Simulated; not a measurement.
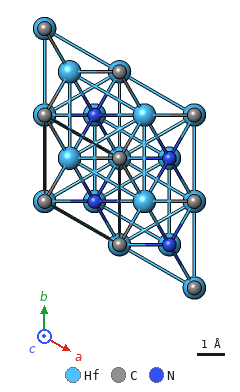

This is the input geometry for a relaxation of solid Hf₂CN (set up in R-3m) (coarse preliminary run). The picture is a ball-and-stick view of the conventional cell (3 times the calculation's cell), repeated 2 × 2 × 1 with one cell outlined, seen along the c axis. Lengths and directions refer to the drawn axes.

The calculation used an electronic-structure code, DFT PBE, scalar-relativistic, plane waves, PAW.

The input:
```yaml
crystal:
  lattice:
    - [1.61767757, 0.93396658, 5.282691]
    - [-1.61767757, 0.93396658, 5.282691]
    - [0.0, -1.86793315, 5.282691]
  atoms:
    - { symbol: Hf, position: [0.74864471, 0.74864471, 0.74864471] }
    - { symbol: Hf, position: [0.25135532, 0.25135532, 0.25135532] }
    - { symbol: C, position: [0.0, 0.0, 0.0] }
    - { symbol: "N", position: [0.5, 0.5, 0.5] }
basis:
  ecutwfc: 420
kpoints:
  mp_grid: { grid: [6, 6, 6] }
hamiltonian:
  xc: pbe
scf:
  occupations: { method: gaussian, width: 0.1 }
  lower_state_search: "off"
output:
  forces: true
  stress: true
  eigenvalues: true
relax:
  adjacent_minimum: "off"
  f_tol: 0.04
  max_steps: 70
  cell: { stress_tol: 0.4 }
```

Launched with:
```bash
dft run input.yaml --threads 1 --pin off --max-ram 2048MiB --backend cpu --events-out ev --progress --plain --runs-dir out
```

Predict the outcome.

No atom moves by more than 0.005 Å relative to the cell. The drawn cell changes as follows: a = b 3.235 → 3.257 Å (+0.7 %), c 15.848 → 15.926 Å (+0.5 %); the volume changes by +1.8 %. Some distances before and after: Hf1–Hf1 3.235 → 3.257 Å, Hf1–Hf2 3.200 → 3.219 Å, Hf1–Hf2 (another image) 3.270 → 3.287 Å, Hf1–C3 2.275 → 2.290 Å. The space group stays R-3m (No. 166). The energy falls by 3.3 meV per atom in 4 accepted moves (5 points after the start). The largest force component goes from 0.068 to under 0.0001 eV/Å. The pressure goes from 4.81 to 0.07 GPa. The SCF was repeated once at an unchanged geometry on a basis and grid sized afresh for the cell, which shifted the energy by 0.5 meV per atom at most. Cost: 44 s on 1 thread of AMD EPYC 7R43 64-Core Processor (Zen 3), on a shared host, peak memory 0.49 GiB.

Step by step:

```
step  E − E(0), meV/atom  largest force component, eV/Å  pressure, GPa  volume, Å³/atom                      note
   0                0.00                         0.0683           4.81           11.972                          
   1               -0.89                         0.0777          -3.04           12.342                          
   2               -2.70                         0.0344          -0.20           12.202                          
   3               -2.77                         0.0544          -0.05           12.198                          
   4               -2.82                         0.0006           0.02           12.192                          
   5               -3.33                         0.0000           0.07           12.192  same geometry, new basis
```
